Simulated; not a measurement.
# Run report: Rb2Te, single-point calculation

The run: single-point calculation of Rb2Te (Fm-3m, 3 atoms in the cell). Method and program: DFT, PBE, plane waves, PAW, no spin polarisation.

The structure derives from a Materials Project entry. The geometry comes from this level: r2SCAN (a point of a series of volumes). It belongs to a series of runs on one base structure; here: volume +8%.

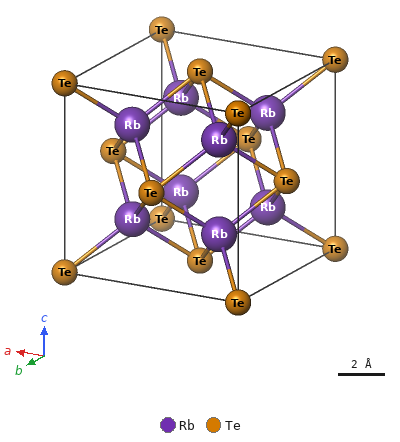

The structure as given in the input (ball-and-stick view of the cell 4 times as large as that of the calculation, set on its symmetry axes, seen at an oblique angle). Near neighbours in the crystal (not all of them lie inside the picture): Rb has 4 Te at 3.80 Å; Te has 8 Rb at 3.80 Å.

Results in brief:

- outcome: converged
- space group (tolerance 0.01 Å): Fm-3m (225)
- electrons treated: 34
- free energy: −13517.0698 eV
- Fermi energy: 3.299 eV
- gap on the k-point mesh: 1.74 eV
- pressure: −0.53 GPa
- largest force (length of the vector): under 0.001 eV/Å
- hardware: 2 threads of Intel Xeon (Sapphire Rapids), 64 GiB of memory available, shared host
- peak memory: 0.36 GiB

Warnings of the run: the cutoff is below the recommended one.

Input:
```yaml
crystal:
  lattice:
    - [0.0, 4.3872639699, 4.3872639699]
    - [4.3872639699, 0.0, 4.3872639699]
    - [4.3872639699, 4.3872639699, 0.0]
  atoms:
    - { symbol: Rb, position: [0.25, 0.25, 0.25] }
    - { symbol: Rb, position: [0.75, 0.75, 0.75] }
    - { symbol: Te, position: [0.0, 0.0, 0.0] }
kpoints:
  mp_grid: { grid: [2, 2, 2] }
hamiltonian:
  xc: pbe
scf:
  occupations: { method: fermi_dirac, width: 0.02 }
  n_extra_bands: 4
output:
  forces: true
  stress: true
  eigenvalues: true
basis:
  ecutwfc: 260
```

Launch command:
```bash
dft run input.yaml --threads 2 --pin off --max-ram 2764MiB --backend cpu --events-out ev --progress --plain --runs-dir out
```

The program's output:
```
Warning: basis.ecutwfc = 260 eV is below the records' recommended 420 eV, and the density's cutoff is lower with it unless basis.ecutrho_ratio is high enough to keep the records' density cutoff: compare with a run at a higher cutoff
scf.n_extra_bands = 4 over 17 filled bands (N_el = 34.0): the run solves 21 bands
Engine: dft, x86_64-unknown-linux-gnu
Pseudopotentials: kind: paw
Pseudopotential: Rb, paw, valence charge 9, recommended cutoff 420 eV (normal), Rb.paw
Pseudopotential: Te, paw, valence charge 16, recommended cutoff 420 eV (normal), Te.paw
Functional definition: PBE
  parameter kappa = 0.804
  parameter beta = 0.06672455060314922
  exchange = pbe_x(kappa = kappa, mu = beta*pi^2/3)
  correlation = pbe_c(beta = beta)
Crystal: 3 atoms, lattice volume = 168.893 Å³
Basis set: ecut = 260 eV, 1639 PW (Γ), exchange–correlation on 72×72×72 points (8 copies of the dense FFT grid, shifted against one another)
Bands: 21, of which v1, the nominal top of the filled ones, is band 17 counted from 1 (16 counted from 0)
Symmetry: 48 space group operations
Space group: Fm-3m (ITA 225), of the structure as read, at distance tolerance 5.5e-5 Å
k-points: 3 of 8
Non-local potential: Rb, projectors of the file, l = 0: 3, l = 1: 2, l = 2: 2
Non-local potential: Te, projectors of the file, l = 0: 2, l = 1: 2, l = 2: 2, l = 3: 2
PAW form: soft (Blöchl's): semilocal exchange-correlation on the pseudo side does not see the compensation charge
PAW one-centre angular grid: Rb, 110 points (default); XC on 64 Gauss nodes
PAW one-centre angular grid: Te, 590 points (default); XC on 64 Gauss nodes
Initial density: superposition of atomic densities (neutral atoms: chi_scale 0, normalization atom), corrected by the library's trained network
Initial wavefunctions: pseudopotential atomic-orbital guess
Functional: x = pbe(κ = 0.804, μ = 0.2195149727645171), c = pbe(β = 0.06672455060314922)
SCF iter   1: F=—  HF=-13517.079264 eV  |F-HF|=—  |Δ(HF+E_count)|=         —  Δρ=3.57e-3  dr2=1.03e-2  ethr=1.77e-3  ⟨swp⟩=6.0  Hψ=288  notcnv=0
preconditioner: auto → Resta (q_TF=auto, 2.089 Å⁻¹)  ε∞=2.2  [insulator: Δε(μ)=1.762 eV  Ē_g=11.581 eV  σ=0.020 eV  W_gap=1.00  n_scr=26 (ndim 8)  ℏωp=12.8 eV  f_vac=0.205  D(μ)=0.00/eV (n_scr^D=0)  ε∞_Penn≈2.2]
SCF iter   2: F=—  HF=-13517.070263 eV  |F-HF|=—  |Δ(HF+E_count)|=   9.00e-3  Δρ=1.38e-3  dr2=2.08e-3  ethr=3.03e-5  ⟨swp⟩=2.0  Hψ=150  notcnv=0
SCF iter   3: F=—  HF=-13517.069608 eV  |F-HF|=—  |Δ(HF+E_count)|=   6.55e-4  Δρ=2.10e-4  dr2=5.69e-5  ethr=6.13e-6  ⟨swp⟩=2.0  Hψ=126  notcnv=0
SCF iter   4: F=—  HF=-13517.069713 eV  |F-HF|=—  |Δ(HF+E_count)|=   1.05e-4  Δρ=8.83e-5  dr2=1.54e-5  ethr=1.67e-7  ⟨swp⟩=2.0  Hψ=79  notcnv=0
SCF iter   5: F=—  HF=-13517.069763 eV  |F-HF|=—  |Δ(HF+E_count)|=   5.05e-5  Δρ=1.23e-5  dr2=1.09e-6  ethr=4.53e-8  ⟨swp⟩=2.0  Hψ=84  notcnv=0
SCF iter   6: F=-13517.069769 eV  HF=-13517.069769 eV  |F-HF|=1.37e-7  |Δ(HF+E_count)|=   5.50e-6  Δρ=2.99e-6  dr2=3.25e-8  ethr=2.94e-10  ⟨swp⟩=4.7  Hψ=307  notcnv=0
SCF 1 converged in 6 iterations: F = -13517.069769 eV  dr2 = 3.25e-8
  greatest PAW one-centre occupation: 1.005 electrons in one spin orbital (limit 2), on the Te atom at site 2 (counted from 0), in its partial waves of l = 2
```

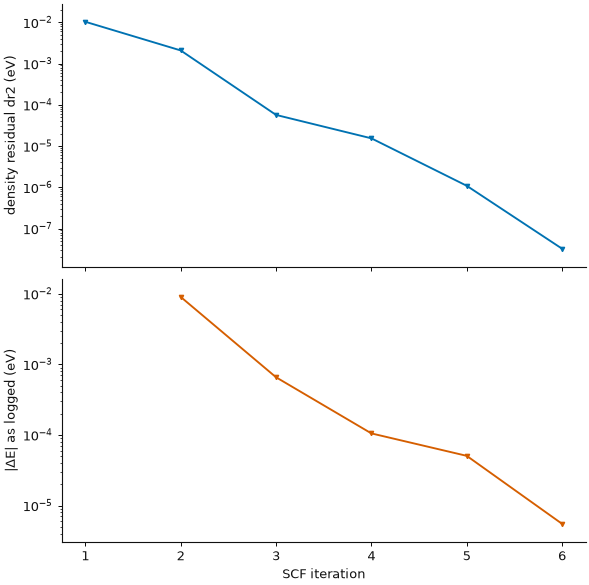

Convergence of the self-consistent field: density residual dr2 and size of the energy change against the SCF iteration. The residual falls at every step.

```
SCF converged after 6 iterations
Free energy (F): -13517.069769 eV
Harris-Foulkes:  -13517.069769 eV  (|F-HF|=1.37e-7)
Internal energy: -13517.069769 eV  (E = F + TS)
E sigma→0 (E₀):  -13517.069769 eV
Fermi energy:    3.299008 eV
--- Per-component energies (eV) ---
  E_band       = -516.923597
  E_kinetic    = 569.303624
  E_local      = -3193.809548  (includes V_loc(G=0)·N_el)
  E_nonlocal   = 34.793096
  E_hartree    = 1454.480463
  E_xc         = -386.402055
  E_vxc        = -379.114044  (∫ρ·V_xc dr)
  E_paw        = -9899.022330  (= ΣΔE_a)
  E_vpaw       = -457.049578  (= ΣTr[D̂ρ^β])
  E_aug_tail   = -0.003796  (compensation charges beyond the density's cutoff)
  E_ewald      = -2096.409223
  E_smearing   = -0.000000  (= −TS)
  E_closure    = -0.000000  (closes the sum)
  Σ components = -13517.069769   (vs F -13517.069769, Δ=0.00e0)
--- Forces (eV/Å), atoms counted from 1 ---
  atom   1  Rb     0.00000000    -0.00000000     0.00000000
  atom   2  Rb    -0.00000000     0.00000000    -0.00000000
  atom   3  Te    -0.00000000    -0.00000000     0.00000000
  max |Σ_I F_I| component: 4.63e-18 eV/Å
--- Stress (GPa, compression-positive) ---
       -0.525100      -0.000000       0.000000
        0.000000      -0.525100       0.000000
       -0.000000      -0.000000      -0.525100
  P = ⅓ Tr σ = -0.5251 GPa (-5.251 kbar)
--- Band table (eV) ---
  k-point 0: bands = ["-32.0768", "-32.0768", "-32.0732", "-32.0732", "-32.0732", "-24.2678", "-24.2423", "-8.4298", "-8.4298", "-8.4298", "-8.2908", "-8.2908", "-8.2908", "-6.0707", "2.2664", "2.2664", "2.2664", "4.1510", "6.7418", "6.7418", "8.5226"]
  k-point 1: bands = ["-32.0780", "-32.0780", "-32.0703", "-32.0660", "-32.0660", "-24.2548", "-24.2548", "-8.4268", "-8.3727", "-8.3676", "-8.3676", "-8.3608", "-8.3608", "-5.9441", "1.8665", "2.3595", "2.3595", "5.9101", "6.4204", "6.9780", "6.9780"]
  k-point 2: bands = ["-32.0739", "-32.0739", "-32.0690", "-32.0641", "-32.0596", "-24.2593", "-24.2499", "-8.5499", "-8.4632", "-8.4632", "-8.2695", "-8.2695", "-8.2521", "-5.9125", "1.7295", "2.4090", "2.4090", "5.3926", "6.2220", "7.6580", "7.6720"]
```

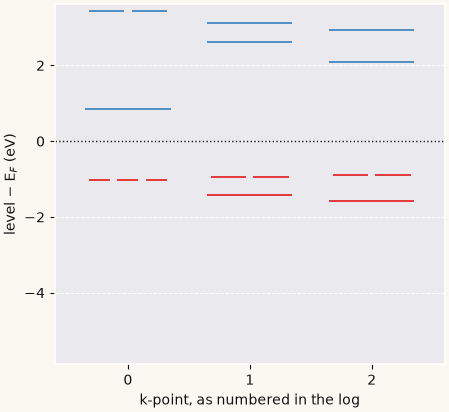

Kohn–Sham levels near the Fermi level (dotted) at the few k-points that the log prints; levels within 0.02 eV of each other stand side by side. Among these points the highest filled and lowest empty levels are 1.74 eV apart, which is the gap on the mesh.

Timing: the PBE single point behind this (3 atoms in its input) took 0.41 s on 2 threads of Intel Xeon Platinum 8488C (Sapphire Rapids). The machine was shared with other jobs. The program was a development build.
